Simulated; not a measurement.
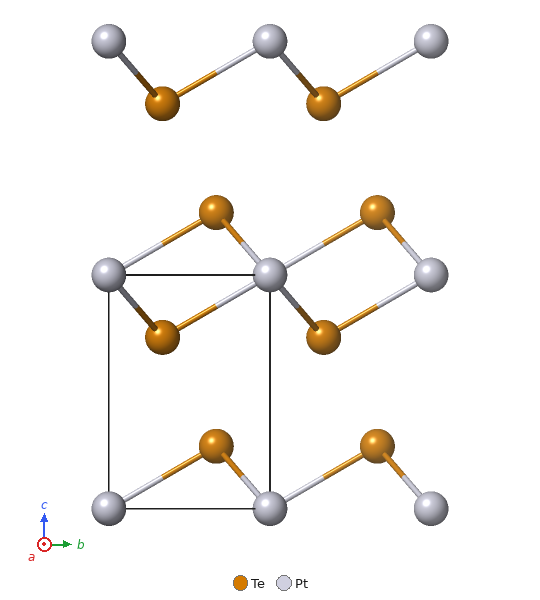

Projection along an edge of the hexagonal mesh, stacking direction c upwards. Every atom sits on one of the three columns of the mesh; call them A, B, C in the order in which they first turn up. The sequence starts with the first layer at or above the cell's origin.

Te₂Pt: the end point of a relaxation with DFT PBE+D3(BJ), scalar-relativistic, plane waves, PAW.

List the layers of one repeat.

Answer. Pt(A) – Te(B) – Te(C) (three layers in 5.09 Å).

How are the Te layers alone stacked?

Answer. Te layers alone: BC, the hexagonal type.

Which positions between or in the Te layers do the other atoms fill?

Answer. Pt: one octahedral site, counted in one hexagonal cell. One of the two gaps between Te layers is empty, 2.37 Å wide.

What short polytype symbol fits?

Answer. Polytype symbol 1T, the symbol of a layered MX2 polytype (number of slabs in the repeat and lattice).

A run of the PBE+D3(BJ) cell relaxation behind this (3 atoms in its input) took 47 s on 2 threads of Arm Neoverse V1, with a peak memory of 0.53 GiB. The host was shared with other jobs. The program was a development build.
